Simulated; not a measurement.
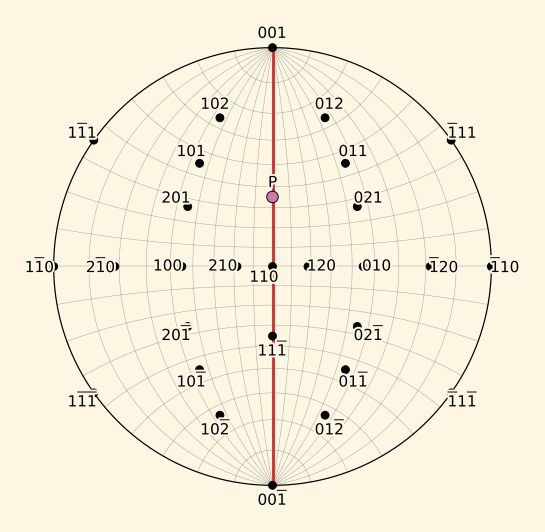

For Y, the geometry relaxed with the program, DFT PBE, scalar-relativistic, plane waves, PAW: stereographic projection of plane normals (upper hemisphere) centred on (1 1 0). Symmetry computed with spglib at a tolerance of 0.002 Å; standard conventional cell.

a = 5.063 Å, b = 5.063 Å, c = 5.063 Å, α = 90.00°, β = 90.00°, γ = 90.00°.

Q: Index the pole marked P.

A: P is (1 1 1), 35.3° from the centre.

Q: Which zone does the coloured great circle trace?

A: The zone [1 −1 0]: its poles satisfy h − k = 0.

Q: What is the angle between the normals of (0 1 1) and (0 1 2), and what are their d_hkl = 1/|g|?

A: 18.4°; d = 3.580 Å and 2.264 Å.

The PBE cell relaxation behind this (6 atoms in its input) took 70 s of wall time on one thread of Intel Xeon Platinum 8375C (Ice Lake), with a peak memory of 0.9 GiB. The host was shared, and the program was a development build.
